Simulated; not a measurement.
Na

Input file:

```
crystal:
  lattice:
    - [3.7104959826, 0.0, 0.0]
    - [-1.8552479913, 3.2133837816, 0.0]
    - [0.0, 0.0, 6.154]
  atoms:
    - { symbol: Na, position: [0.3333333333, 0.6666666667, 0.25] }
    - { symbol: Na, position: [0.6666666667, 0.3333333333, 0.75] }
basis:
  ecutwfc: 420
kpoints:
  mp_grid: { grid: [12, 12, 8] }
hamiltonian:
  xc: pbesol
scf:
  occupations: { method: gaussian, width: 0.15 }
output:
  forces: true
  stress: true
  eigenvalues: true
  write_density: true
  write_potential: true
  elf: true
  volumetric_format: npy
```

Run with:

```sh
dft run input.yaml --threads 1 --pin off --max-ram 2560MiB --backend cpu --events-out ev --progress --plain --runs-dir out
```

Below, planes, directions and counts refer to the conventional cell (a = 3.71 Å, b = 3.71 Å, c = 6.15 Å, α = 90.00°, β = 90.00°, γ = 120.00°).

Space group P6₃/mmc; changed on purpose from its base cell (strain -0.015 along x and y, +0.000 along z, atoms carried along).

These are results of DFT PBEsol, scalar-relativistic, plane waves, PAW, not measurements.

**What will maps of the valence pseudo-density and electron localisation function show?**

Na–Na (3.71 Å): ρ at the midpoint is about 0.02 e/Å³; the ELF is about 0.45 at the midpoint.

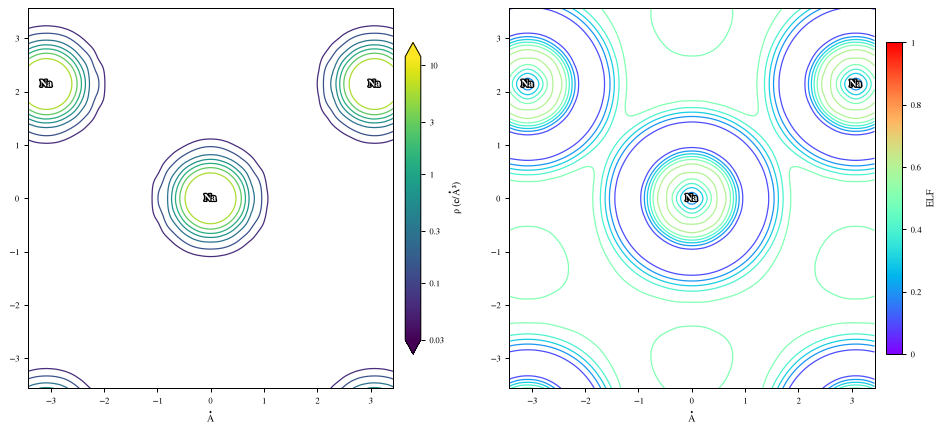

Computed valence pseudo-density and electron localisation function on the (110) plane of the conventional cell, in this order. 

The density is the valence pseudo-density of a PAW calculation; it isn't the true density close to the nuclei.

Run time: the PBEsol single point behind this (2 atoms in its input) took 9 s (wall time) on one thread of Arm Neoverse N1, with a peak memory of 0.35 GiB. The host was shared with other jobs. The program was a development build.
